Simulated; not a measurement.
Hf$_{5}$Si$_{6}$GeO$_{24}$ (cell with a defect)

```
CELL_PARAMETERS angstrom
-6.64491 0.00000 0.00000
0.00000 6.64491 0.00000
3.32245 -3.32245 -9.02242
ATOMIC_POSITIONS crystal
Ge 0.00000 0.00000 0.00000
Hf 0.33324 0.33324 0.66648
Hf 0.66676 0.66676 0.33352
Hf 0.25000 0.75000 0.50000
Hf 0.58273 0.08273 0.16546
Hf 0.91727 0.41727 0.83454
Si 0.75000 0.25000 0.50000
Si 0.08329 0.58329 0.16658
Si 0.41671 0.91671 0.83342
Si 0.83511 0.83511 0.67022
Si 0.16489 0.16489 0.32978
Si 0.50000 0.50000 0.00000
O 0.89654 0.71385 0.79308
O 0.22594 0.04210 0.45187
O 0.56054 0.37683 0.12108
O 0.62625 0.31034 0.62069
O 0.95944 0.64369 0.28737
O 0.29176 0.97808 0.95616
O 0.99444 0.31034 0.62069
O 0.32793 0.64369 0.28737
O 0.66441 0.97808 0.95616
O 0.22594 0.40977 0.45187
O 0.56054 0.74425 0.12108
O 0.89654 0.07922 0.79308
O 0.95790 0.77406 0.54813
O 0.28615 0.10346 0.20692
O 0.62317 0.43946 0.87892
O 0.68966 0.37375 0.37931
O 0.02192 0.70824 0.04384
O 0.35631 0.04056 0.71263
O 0.68966 0.00556 0.37931
O 0.02192 0.33559 0.04384
O 0.35631 0.67207 0.71263
O 0.92078 0.10346 0.20692
O 0.25575 0.43946 0.87892
O 0.59023 0.77406 0.54813
```

The calculation used DFT PBE, scalar-relativistic, plane waves, PAW.

Core electrons are frozen (PAW), and the valence fields are smoothed inside the atomic spheres.

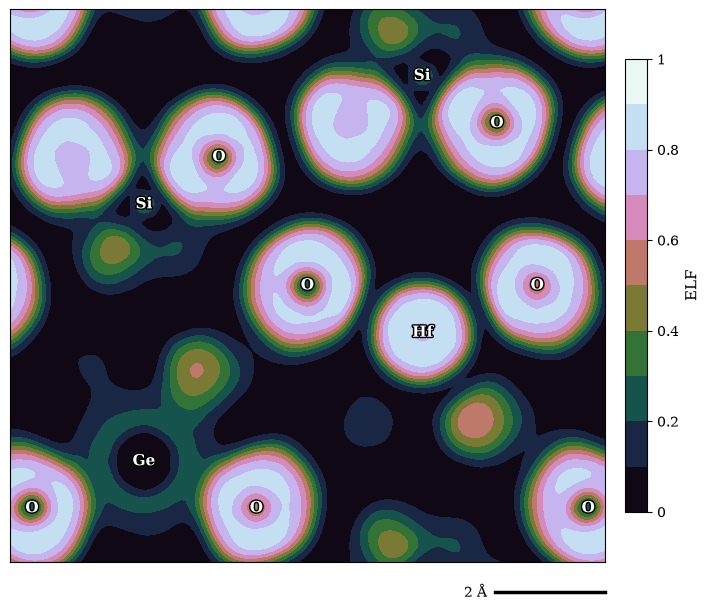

Figure 1. Electron localisation function on the (110) plane of the calculation cell.

Question: Interpret the plot.

Answer: The plane passes through Ge, Hf, Si and O nuclei. Atoms just off the plane (O, 0.4 Å away) can leave unmarked features too. Si–O (1.64 Å): the ELF peaks at about 0.85 between the atoms (a shared but strongly polarised pair). Ge–O (2.23 Å): the ELF peaks at about 0.85 in the valence shell of O, 0.6 Å from its nucleus, and is about 0.35 at the midpoint. Hf–O (2.28 Å): the ELF peaks at about 0.85 in the valence shell of O, 0.7 Å from its nucleus, and drops to about 0.15 between the two atoms: no localised pair shows between them. The features right at Hf lie inside the PAW spheres, where the map follows smoothed inner orbitals and isn't to be read closely.

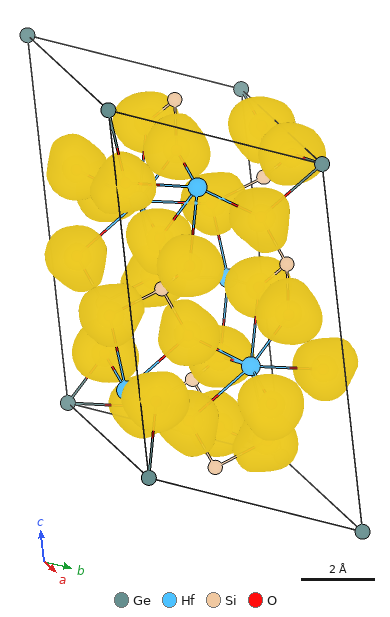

Figure 2. Isosurface of the electron localisation function at 0.7 (yellow), seen slightly off an axis. Core shells and regions of very low density are left out. Sticks mark near contacts.

Question: Identify the bonds, lone pairs and shells in this picture.

Answer: The surface consists of 24 regions on O in which the atom's valence shell and bonds are merged, counted in one cell of 36 atoms. Regions shared between cells count once. Along the contacts the grid gives the following. Ge–O (2.12 Å): the ELF peaks at about 0.85 in the valence shell of O, 0.6 Å from its nucleus, and is about 0.40 at the midpoint.

Question: Metal or insulator at this level of theory?

Answer: It is gapped, with a Kohn–Sham gap of 1.4 eV on the k-point mesh (the band edges may lie off the mesh, which would make the gap smaller).

Timing: the PBE relaxation behind this (36 atoms in its input) took 16 s on 8 threads of Arm Neoverse V2, with a peak memory of 1.6 GiB. The command was `dft run input.yaml --threads 8 --pin off --max-ram 16384MiB --backend cpu --events-out ev --progress --plain --runs-dir out`. The host was shared, so the time is rough. The program was a development build.
